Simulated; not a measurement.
Ti₄Si₈F (slab)

```
CELL_PARAMETERS angstrom
3.51705 0.00000 0.00000
0.00000 3.55562 0.00000
0.00000 0.00000 30.38289
ATOMIC_POSITIONS crystal
Si 0.00000 0.25000 0.27976
Si 0.50000 0.75000 0.28001
Ti 0.50000 0.25000 0.34470
Si 0.00000 0.75000 0.36337
Si 0.00000 0.25000 0.41607
Ti 0.50000 0.75000 0.43474
Si 0.50000 0.25000 0.49878
Si 0.00000 0.75000 0.49962
Ti 0.00000 0.25000 0.56406
Si 0.50000 0.75000 0.58282
Si 0.50000 0.25000 0.63593
Ti 0.00000 0.75000 0.65576
F 0.00000 0.75000 0.71336
```

Relaxed with some atoms or directions held in place (force components of up to 1.0 eV/Å remain); computed without spin polarisation.

All numbers below come from DFT PBEsol, scalar-relativistic, plane waves, PAW.

Q: What will maps of the valence pseudo-density and electron localisation function show?

A: Ti–F (1.75 Å): the density is about 1.1 e/Å³ at the midpoint; the ELF peaks at about 0.80 in the valence shell of F, 0.5 Å from its nucleus, and is about 0.25 at the midpoint (no localised pair shows between them).
Ti–Si (2.56 Å): ρ is about 0.32 e/Å³ halfway; the ELF peaks at about 0.75 in the valence shell of Si, 0.9 Å from its nucleus, and is about 0.40 at the midpoint.
Si–Si (2.50 Å): the density is about 0.4 e/Å³ at the midpoint; the ELF peaks at about 0.75 between the atoms.

Q: Does the calculation make it a metal, or give it a gap?

A: It is gapless in this calculation (a metal or semimetal).

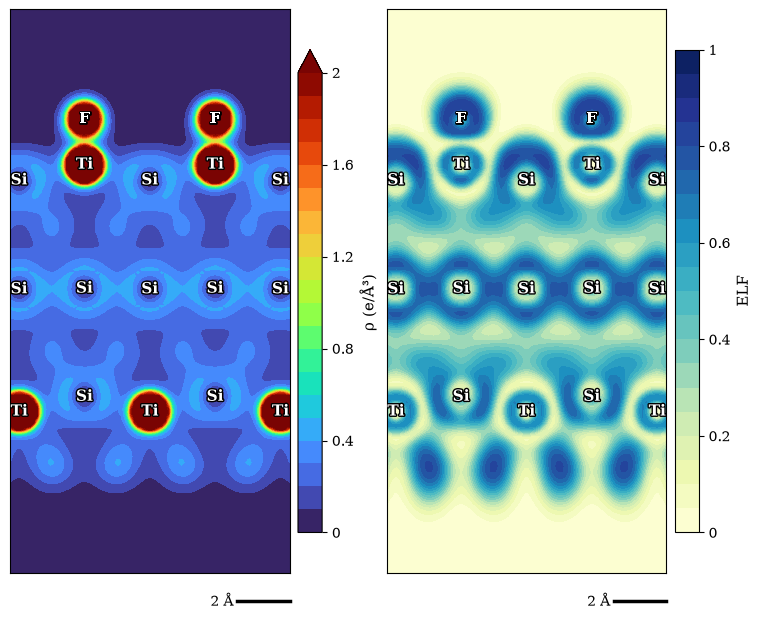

Computed valence pseudo-density and electron localisation function on the (11̄0) plane of the calculation cell, a cut from vacuum to vacuum, in this order. 

In a PAW calculation such maps are meaningful between the atoms, not at the nuclei.

Timing: the PBEsol relaxation behind this (13 atoms in its input) took 9 min (wall time) on one thread of AMD EPYC 7R43 (Zen 3), with a peak memory of 0.8 GiB. The command was `dft run input.yaml --threads 1 --pin off --max-ram 2560MiB --backend cpu --events-out ev --progress --plain --runs-dir out`. The host was shared, and the program was a development build.
